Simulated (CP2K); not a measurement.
**Al$_{2}$Au: 6 runs along one coordinate**

System: Al$_{2}$Au (Fm-3m, 3 atoms in the cell).
Method: Kohn-Sham DFT of a periodic cell, PBEsol, GTH-PBE with UZH-TZVP basis, no spin polarisation (CP2K 2026.2).

The 6 runs differ only in the geometry, by an even scaling of the cell at fixed fractional positions. The structure derives from an entry of the Crystallography Open Database.

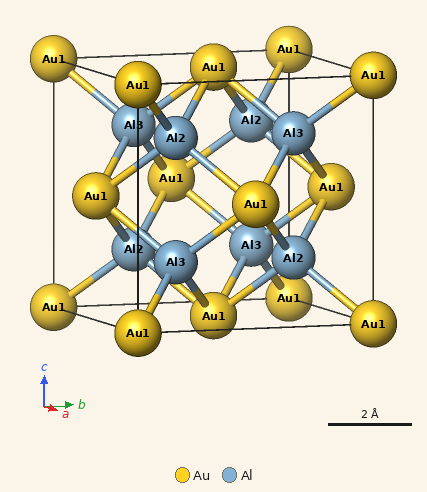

Figure 1. The structure of run 4 (ball-and-stick view of the cell 4 times as large as that of the calculation, set on its symmetry axes, seen slightly off an axis; atoms are numbered from 1 in the order of the input). An atom can appear more than once, as a periodic image.

**Input of run 4**
```
&GLOBAL
  PROJECT al2au_eos
  RUN_TYPE ENERGY_FORCE
  PRINT_LEVEL LOW
&END GLOBAL
&FORCE_EVAL
  METHOD QS
  STRESS_TENSOR ANALYTICAL
  &DFT
    BASIS_SET_FILE_NAME BASIS_MOLOPT_UZH
    POTENTIAL_FILE_NAME POTENTIAL_UZH
    WFN_RESTART_FILE_NAME previous-RESTART.kp
    &MGRID
      CUTOFF 500
      REL_CUTOFF 60
      NGRIDS 4
    &END MGRID
    &QS
      METHOD GPW
      EPS_DEFAULT 1.0E-9
    &END QS
    &KPOINTS
      SCHEME MONKHORST-PACK 8 8 8
      GAMMA_CENTERED T
      SYMMETRY T
      SYMMETRY_BACKEND SPGLIB
    &END KPOINTS
    &SCF
      SCF_GUESS RESTART
      EPS_SCF 1.0E-6
      MAX_SCF 100
      ADDED_MOS 15
      CHOLESKY OFF
      EPS_EIGVAL 1.0E-7
      &DIAGONALIZATION ON
        ALGORITHM STANDARD
      &END DIAGONALIZATION
      &MIXING ON
        METHOD BROYDEN_MIXING
        ALPHA 0.4
        BETA 1.5
        NBUFFER 8
      &END MIXING
      &SMEAR ON
        METHOD FERMI_DIRAC
        ELECTRONIC_TEMPERATURE [K] 1160.452
      &END SMEAR
    &END SCF
    &XC
      &XC_FUNCTIONAL
        &GGA_X_PBE_SOL
        &END GGA_X_PBE_SOL
        &GGA_C_PBE_SOL
        &END GGA_C_PBE_SOL
      &END XC_FUNCTIONAL
    &END XC
    &PRINT
      &KPOINTS ON
      &END KPOINTS
      &MULLIKEN ON
      &END MULLIKEN
      &MO ON
        ENERGIES T
        OCCUPATION_NUMBERS T
        &EACH
          QS_SCF 0
        &END EACH
        ADD_LAST NUMERIC
      &END MO
    &END PRINT
  &END DFT
  &SUBSYS
    &CELL
      A 4.2707384641 0.0000000000 0.0000000000
      B 2.1353692321 3.6985680029 0.0000000000
      C 2.1353692321 1.2328560010 3.4870433540
      PERIODIC XYZ
    &END CELL
    &COORD
      SCALED
      Au  0.0000000000 0.0000000000 0.0000000000
      Al  0.7500000000 0.7500000000 0.7500000000
      Al  0.2500000000 0.2500000000 0.2500000000
    &END COORD
    &KIND Au
      BASIS_SET TZVP-MOLOPT-PBE-GTH-q11
      POTENTIAL GTH-PBE-q11
    &END KIND
    &KIND Al
      BASIS_SET TZVP-MOLOPT-PBE-GTH-q3
      POTENTIAL GTH-PBE-q3
    &END KIND
    &PRINT
      &ATOMIC_COORDINATES ON
      &END ATOMIC_COORDINATES
      &CELL ON
      &END CELL
      &SYMMETRY ON
      &END SYMMETRY
    &END PRINT
  &END SUBSYS
  &PRINT
    &FORCES ON
    &END FORCES
    &STRESS_TENSOR ON
    &END STRESS_TENSOR
  &END PRINT
&END FORCE_EVAL
```

Command:
```bash
OMP_NUM_THREADS=1 cp2k.psmp -i al2au_eos.inp -o al2au_eos.out
```

Lattice vectors (Å) and fractional positions of run 4:
```
   4.270738    0.000000    0.000000
   2.135369    3.698568    0.000000
   2.135369    1.232856    3.487043
Au  0.000000  0.000000  0.000000
Al  0.750000  0.750000  0.750000
Al  0.250000  0.250000  0.250000
```

Run 5 differs from it as follows:
```diff
-      A 4.2707384641 0.0000000000 0.0000000000
-      B 2.1353692321 3.6985680029 0.0000000000
-      C 2.1353692321 1.2328560010 3.4870433540
+      A 4.2984713092 0.0000000000 0.0000000000
+      B 2.1492356546 3.7225853512 0.0000000000
+      C 2.1492356546 1.2408617837 3.5096871271
```

**Results, with one run withheld**

```tsv
run	volume per atom (Å³)	free energy per atom, from the lowest run given (meV)	pressure (GPa)
1	16.920	51.92	11.65
2	17.280	29.44	8.45
3	17.640	13.72	5.58
4	18.360	0.00	0.70
5	18.720	?	?
6	19.080	5.96	−3.20
```

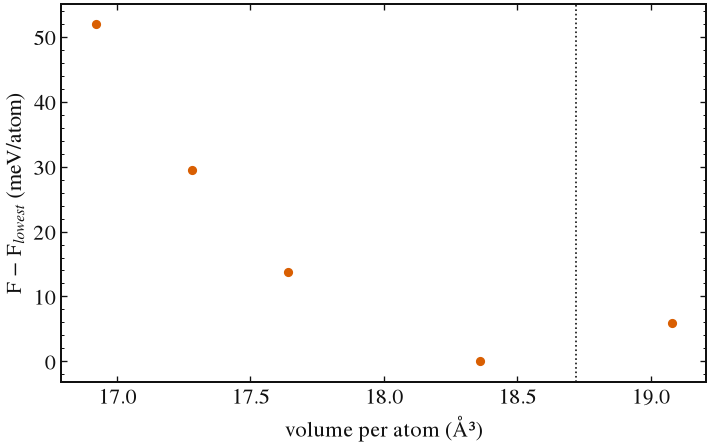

Figure 2. Free energy per atom of the runs given; the dotted line marks run 5.

Estimate the energy of run 5 from the others.

A cubic polynomial in V^(−2/3) (the Birch–Murnaghan form), fitted to the 5 runs given, misses them by at most 0.01 meV per atom. With x = V^(−2/3) − 0.14653 Å⁻², it reads F = 7.9893 + 4787.4 x + 6.9847e+05 x² + 1.2411e+06 x³ (meV per atom). At run 5 it gives 0.77 meV per atom, and the run itself gives 0.80. The slope of the fit gives a pressure −dF/dV of −1.36 GPa there, and the run prints −1.36 GPa. The fit has its minimum at 18.479 Å³ per atom, where V d²F/dV² gives 108 GPa: the bulk modulus at this level, since symmetry fixes the shape and the positions.

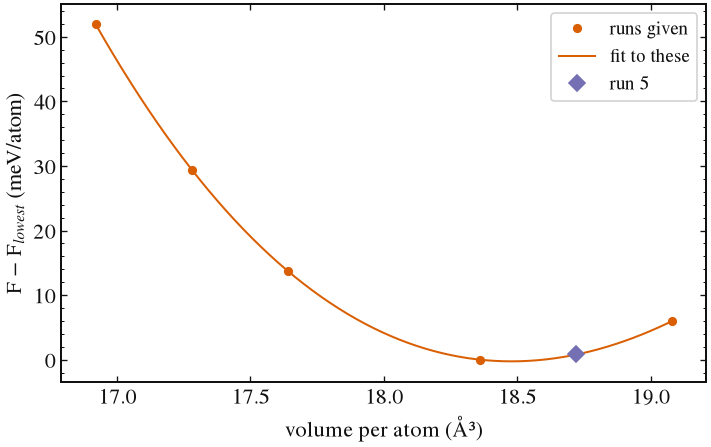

Figure 3. The fit and the withheld run.

**Some lines of the output (run 5)**
```
[...]
 CELL| Volume [angstrom^3]:                                            56.160000
 CELL_REF| Volume [angstrom^3]:                                        56.160000
                        Smear method:                                FERMI_DIRAC
  Step     Update method      Time    Convergence         Total energy    Change
  Fermi energy:                                                 0.26135064552455
  Total energy:                                               -37.27932840928099
  Total energy (extrapolated to T->0):                        -37.27884387263728
 MO| E(Fermi):            0.261351 a.u.          7.111713 eV
```

Notes: Spin–orbit coupling is left out, which matters for Au.

Time and hardware: 6 timed runs behind this (PBEsol single point; inputs of 3 atoms) took 39 to 53 s of wall time each (median 48 s), on one thread of AMD EPYC 9R45 (Zen 5). The hosts were shared with other jobs.
